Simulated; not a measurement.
# SnO2: a changed input and its effect

System: SnO2 (6 atoms in the cell).
Method of run A: DFT LDA, scalar-relativistic, plane waves, PAW, no spin polarisation.

The structure derives from a Materials Project entry. Text and figures count atoms from 1; the logs count them from 0 in places.

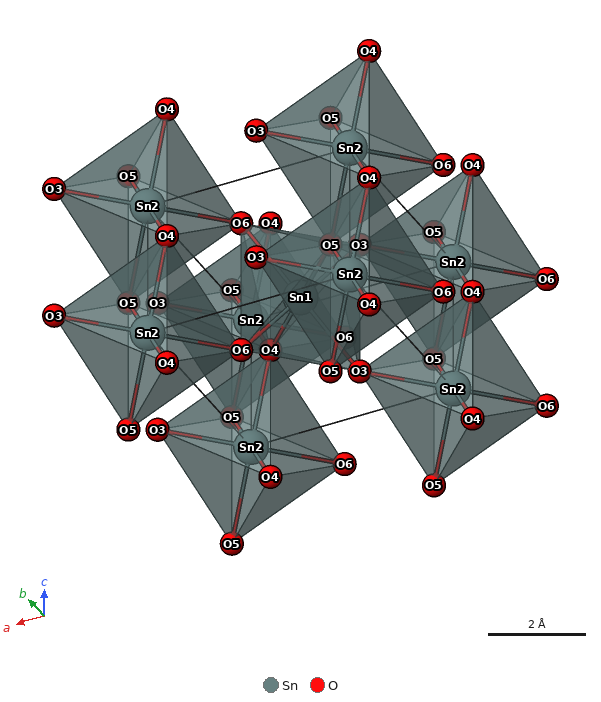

Figure 1. The structure (polyhedral view of the cell of the calculation, seen at an oblique angle; polyhedra are completed across the faces of the cell; atoms are numbered from 1 in the order of the input). An atom can appear more than once, as a periodic image.

**Input, run A**
```yaml
crystal:
  lattice:
    - [4.7212714739, 0.0, 0.0]
    - [0.0, 4.7242464798, 0.0]
    - [0.0, 0.0, 3.1900193994]
  atoms:
    - { symbol: Sn, position: [0.5, 0.5, 0.5] }
    - { symbol: Sn, position: [0.0, 0.0, 0.0] }
    - { symbol: O, position: [0.3055669673, 0.3065721204, 0.0] }
    - { symbol: O, position: [0.8055669673, 0.1934278796, 0.5] }
    - { symbol: O, position: [0.1944330327, 0.8065721204, 0.5] }
    - { symbol: O, position: [0.6944330327, 0.6934278796, 0.0] }
basis:
  ecutwfc: 420
kpoints:
  mp_grid: { grid: [6, 6, 8] }
  band_path: { path: [VBM, CBM], npoints: 2 }
hamiltonian:
  xc: lda
scf:
  occupations: { method: gaussian, width: 0.02 }
output:
  forces: true
  stress: true
  eigenvalues: true
checkpoint:
  read: start.run
  write: ck
  compress: false
  write_wavefunctions: false
  write_every: 100000
```

Command:
```bash
dft run input.yaml --threads 1 --pin off --max-ram 2560MiB --backend cpu --events-out ev --progress --plain --runs-dir out
```

Hardware: 1 thread of Intel Xeon @ 2.90GHz (Ice Lake), 32 GiB of memory available, shared host.

**Output, shortened to warnings, some set-up lines, iterations and results (run A)**
```
Basis set: ecut = 420 eV, 1411 PW (Γ)
Symmetry: 8 space group operations
k-points: 80 of 288
Initial density: read from a saved state, or passed on in memory by an earlier SCF of this step, an earlier step, the calling program or the single point that the run made first
[...]
SCF iter   1: F=—  HF=-13980.362752 eV  |F-HF|=—  |Δ(HF+E_count)|=         —  Δρ=8.13e-7  dr2=3.83e-10  ethr=2.12e-8  ⟨swp⟩=3.6  Hψ=19026  notcnv=0
SCF iter   2: F=-13980.362752 eV  HF=-13980.362752 eV  |F-HF|=2.58e-10  |Δ(HF+E_count)|=   1.14e-8  Δρ=7.22e-7  dr2=2.80e-10  ethr=1.00e-12  ⟨swp⟩=6.9  Hψ=10608  notcnv=0
SCF 1 converged in 2 iterations: F = -13980.362752 eV  dr2 = 2.80e-10
NSCF: frozen V_eff on 64 k-points
NSCF: frozen V_eff on 56 k-points
NSCF: frozen V_eff on 7 k-points
NSCF: frozen V_eff on 7 k-points
NSCF: frozen V_eff on 7 k-points
NSCF: frozen V_eff on 7 k-points
NSCF: frozen V_eff on 7 k-points
NSCF: frozen V_eff on 7 k-points
NSCF: frozen V_eff on 3 k-points
SCF converged after 2 iterations
Free energy (F): -13980.362752 eV
Harris-Foulkes:  -13980.362752 eV  (|F-HF|=2.58e-10)
Internal energy: -13980.362752 eV  (E = F + TS)
E sigma→0 (E₀):  -13980.362752 eV
Fermi energy:    9.825358 eV
--- Per-component energies (eV) ---
  E_band       = -127.215242
  E_kinetic    = 1081.631676
  E_local      = -2850.837914  (includes V_loc(G=0)·N_el)
  E_nonlocal   = 151.068659
  E_hartree    = 1475.150581
  E_xc         = -1042.092064
  E_vxc        = -564.546785  (∫ρ·V_xc dr)
  E_paw        = -8602.798035  (= ΣΔE_a)
  E_vpaw       = -894.841944  (= ΣTr[D̂ρ^β])
  E_aug_tail   = 0.010192  (compensation charges beyond the density's cutoff)
  E_ewald      = -4193.733329
  E_core_change = 1.237482  (= ΣΔE_core)
  E_smearing   = -0.000000  (= −TS)
  E_closure    = -0.000000  (closes the sum)
  Σ components = -13980.362752   (vs F -13980.362752, Δ=0.00e0)
--- Forces (eV/Å), atoms counted from 1 ---
  atom   1  Sn     0.00000000     0.00000000     0.00000000
  atom   2  Sn    -0.00000000     0.00000000     0.00000000
  atom   3  O      0.00052172    -0.00188072     0.00000000
  atom   4  O      0.00052172     0.00188072     0.00000000
  atom   5  O     -0.00052172    -0.00188072     0.00000000
  atom   6  O     -0.00052172     0.00188072     0.00000000
  max |Σ_I F_I| component: 0.00e0 eV/Å
--- Stress (GPa, compression-positive) ---
       -0.019964       0.000000       0.000000
        0.000000      -0.030797       0.000000
        0.000000       0.000000       0.031907
  P = ⅓ Tr σ = -0.0063 GPa (-0.063 kbar)
```

The input of run B differs as follows (lines with − go, lines with + come):
```diff
-    - [4.7212714739, 0.0, 0.0]
-    - [0.0, 4.7242464798, 0.0]
-    - [0.0, 0.0, 3.1900193994]
+    - [4.4586619277, 0.0, 0.0]
+    - [0.0, 4.401988248, 0.0]
+    - [0.0, 0.0, 3.0774302821]
-    - { symbol: O, position: [0.3055669673, 0.3065721204, 0.0] }
-    - { symbol: O, position: [0.8055669673, 0.1934278796, 0.5] }
-    - { symbol: O, position: [0.1944330327, 0.8065721204, 0.5] }
-    - { symbol: O, position: [0.6944330327, 0.6934278796, 0.0] }
+    - { symbol: O, position: [0.358194742, 0.2542689274, 0.0] }
+    - { symbol: O, position: [0.858194742, 0.2457310726, 0.5] }
+    - { symbol: O, position: [0.141805258, 0.7542689274, 0.5] }
+    - { symbol: O, position: [0.641805258, 0.7457310726, 0.0] }
-  mp_grid: { grid: [6, 6, 8] }
+  mp_grid: { grid: [6, 6, 10] }
```

What does this change do to the results?

With the same functional and potentials, run B lies 201.9 meV per atom higher (other lines of the input change too). The gap on the mesh goes from 1.16 to 3.15 eV. The pressure goes from −0.01 to 40.01 GPa. The volume per atom goes from 11.86 to 10.07 Å³. The irreducible k-points go from 80 to 96. The plane waves at Γ go from 1411 to 1191. On the same kind of shared host run B took about 1.6 times as long.

**Output, shortened to warnings, some set-up lines, iterations and results (run B)**
```
Basis set: ecut = 420 eV, 1191 PW (Γ)
Symmetry: 8 space group operations
k-points: 96 of 360
Initial density: read from a saved state, or passed on in memory by an earlier SCF of this step, an earlier step, the calling program or the single point that the run made first
[...]
SCF iter   1: F=—  HF=-13979.151515 eV  |F-HF|=—  |Δ(HF+E_count)|=         —  Δρ=9.12e-7  dr2=3.41e-10  ethr=1.92e-8  ⟨swp⟩=3.8  Hψ=23382  notcnv=0
SCF iter   2: F=-13979.151515 eV  HF=-13979.151515 eV  |F-HF|=1.24e-10  |Δ(HF+E_count)|=   4.71e-8  Δρ=6.13e-7  dr2=1.48e-10  ethr=1.00e-12  ⟨swp⟩=7.0  Hψ=13051  notcnv=0
SCF 1 converged in 2 iterations: F = -13979.151515 eV  dr2 = 1.48e-10
NSCF: frozen V_eff on 64 k-points
NSCF: frozen V_eff on 64 k-points
NSCF: frozen V_eff on 64 k-points
NSCF: frozen V_eff on 64 k-points
NSCF: frozen V_eff on 29 k-points
NSCF: frozen V_eff on 25 k-points
NSCF: frozen V_eff on 43 k-points
NSCF: frozen V_eff on 30 k-points
NSCF: frozen V_eff on 19 k-points
NSCF: frozen V_eff on 36 k-points
NSCF: frozen V_eff on 17 k-points
NSCF: frozen V_eff on 27 k-points
NSCF: frozen V_eff on 7 k-points
NSCF: frozen V_eff on 3 k-points
SCF converged after 2 iterations
Free energy (F): -13979.151515 eV
Harris-Foulkes:  -13979.151515 eV  (|F-HF|=1.24e-10)
Internal energy: -13979.151515 eV  (E = F + TS)
E sigma→0 (E₀):  -13979.151515 eV
Fermi energy:    13.245065 eV
--- Per-component energies (eV) ---
  E_band       = 13.543332
  E_kinetic    = 1102.755310
  E_local      = -2412.039840  (includes V_loc(G=0)·N_el)
  E_nonlocal   = 154.261310
  E_hartree    = 1320.785873
  E_xc         = -1048.153196
  E_vxc        = -572.302746  (∫ρ·V_xc dr)
  E_paw        = -8607.511433  (= ΣΔE_a)
  E_vpaw       = -900.712372  (= ΣTr[D̂ρ^β])
  E_aug_tail   = 0.010171  (compensation charges beyond the density's cutoff)
  E_ewald      = -4490.497192
  E_core_change = 1.237482  (= ΣΔE_core)
  E_smearing   = -0.000000  (= −TS)
  E_closure    = 0.000000  (closes the sum)
  Σ components = -13979.151515   (vs F -13979.151515, Δ=0.00e0)
--- Forces (eV/Å), atoms counted from 1 ---
  atom   1  Sn    -0.00000000     0.00000000     0.00000000
  atom   2  Sn     0.00000000     0.00000000     0.00000000
  atom   3  O     -0.00022537    -0.00047901     0.00000000
  atom   4  O     -0.00022537     0.00047901     0.00000000
  atom   5  O      0.00022537    -0.00047901     0.00000000
  atom   6  O      0.00022537     0.00047901     0.00000000
  max |Σ_I F_I| component: 0.00e0 eV/Å
--- Stress (GPa, compression-positive) ---
       40.025030       0.000000       0.000000
        0.000000      39.999592       0.000000
        0.000000       0.000000      40.004092
  P = ⅓ Tr σ = 40.0096 GPa (400.096 kbar)
```

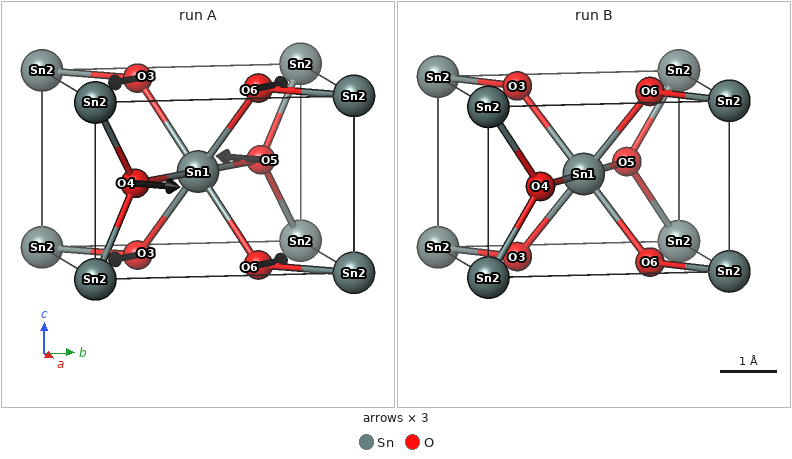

Figure 2. The two input geometries at one scale (ball-and-stick view of the cell of the calculation, seen slightly off an axis). The black arrows on the first give the shifts of the atoms relative to the cell, magnified 3 times. The largest moves relative to the cell, 0.33 Å, are those of O3, O4, O5 and O6. Sn stays in place. The volume changes by −15.1 %, with a 4.721 → 4.459 Å (−5.6 %), b 4.724 → 4.402 Å (−6.8 %), c 3.190 → 3.077 Å (−3.5 %). Among the contacts that change: Sn1–O4 2.044 → 1.950 Å, Sn1–O3 2.055 → 1.984 Å.

**The two runs side by side**

| quantity | run A | run B |
| --- | --- | --- |
| outcome | converged | converged |
| free energy per atom (eV) | −2330.0605 | −2329.8586 |
| gap on the mesh (eV) | 1.16 | 3.15 |
| pressure (GPa) | −0.01 | 40.01 |
| volume per atom (Å³) | 11.86 | 10.07 |
| largest force (eV/Å) | 0.002 | 0.001 |
| irreducible k-points | 80 | 96 |
| plane waves at Γ | 1411 | 1191 |
| wall time (shared host) | 12 s | 20 s |

For run B: The cell is under a pressure of 40 GPa at this level, so it is not at its volume of zero pressure.
